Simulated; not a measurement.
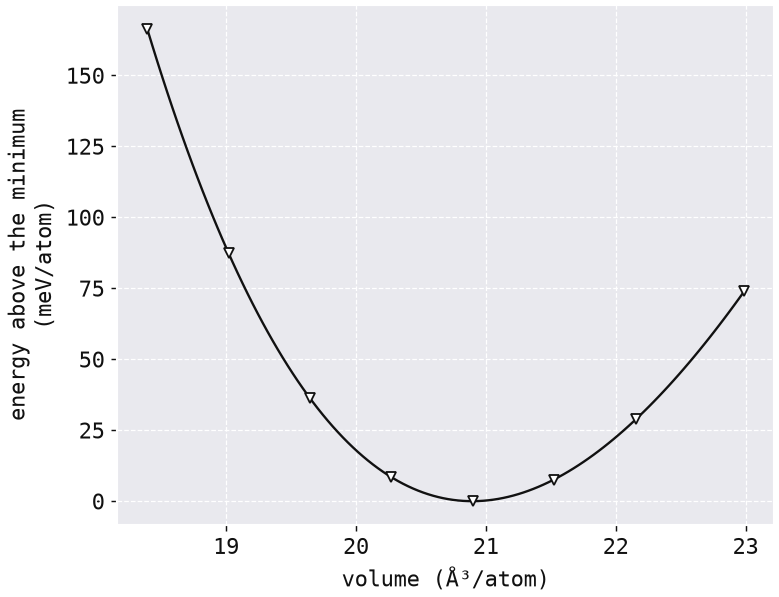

The figure shows the energy above the minimum against volume for SbPt, space group P6_3/mmc (No. 194).

Cell as given: a = 4.182 Å, b = 4.182 Å, c = 5.519 Å, α = 90.00°, β = 90.00°, γ = 120.00°; 4 atoms.

Method: third-order Birch-Murnaghan fit to density functional energies at scaled volumes of the given relaxed cell, shape and atoms relaxed at each volume (as far as symmetry leaves them free); energies count from the fitted minimum; plane waves with PAW datasets, Γ-centred k mesh. Level: r2SCAN, no spin polarisation.

- wave cutoff: 500 eV
- k mesh: 12×12×8
- occupations: Gaussian
- smearing width: 0.1 eV

How stiff is the solid, and where is its volume at rest?

Answer. A third-order Birch–Murnaghan fit gives V0 = 20.90 Å³/atom, B0 = 137 GPa and B′ = 5.1.

Is there a gap?

Answer. No, the levels on the k mesh show a metal at every point.

Run times: 8 of the runs behind this (inputs of 4 atoms) needed 51 s to 2.7 min of wall time each (median 57 s), on one thread of Arm Neoverse V2 or Intel Xeon 6975P-C (Granite Rapids). The hosts were shared, and the program was a development build.
